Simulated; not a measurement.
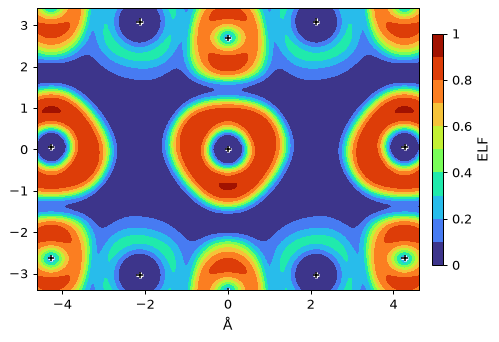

The electron localisation function on a plane through atoms (crosses mark nuclei in the plane).

These are results of DFT, PBE0, plane waves, PAW, not measurements.

Candidates:
A. BaPbO3, a = 6.05 Å, b = 8.54 Å, c = 6.12 Å, α = 90.00°, β = 90.00°, γ = 90.00°. Space group Imma; a cell that goes back to a database of computed crystals (as listed there, or changed since), not necessarily the ambient phase; started from the database structure prototype, which need not be the ambient phase; computed pressure about −2 GPa in this cell.
B. SiO2, a = 4.92 Å, b = 4.92 Å, c = 5.42 Å, α = 90.00°, β = 90.00°, γ = 120.00°. Space group P3₂21; a cell that goes back to a database of computed crystals (as listed there, or changed since), not necessarily the ambient phase; started from the database structure prototype, which need not be the ambient phase.

> Which candidate gave the map?

Candidate A: BaPbO3 on the (100) plane of the conventional cell, which holds Ba, Pb and O. Pb–O (2.17 Å): the ELF peaks at about 0.75 in the valence shell of O, 0.6 Å from its nucleus, and drops to about 0.20 between the two atoms. Ba–O (2.69 Å): the ELF is about 0.15 at the midpoint (a closed-shell, largely ionic contact).

Of two timed runs behind this (PBE0 single point; inputs of 9 to 10 atoms), the shorter took 4.3 min of wall time and the longer 12 min, on 4 threads of AMD EPYC (Zen 3) or Intel Xeon at 2.5 GHz (Skylake/Cascade Lake). Launch command: `dft run input.yaml --threads 4 --pin off --max-ram 6451MiB --backend cpu --events-out ev --progress --plain --runs-dir out`. The hosts were shared with other jobs. The program was a development build.
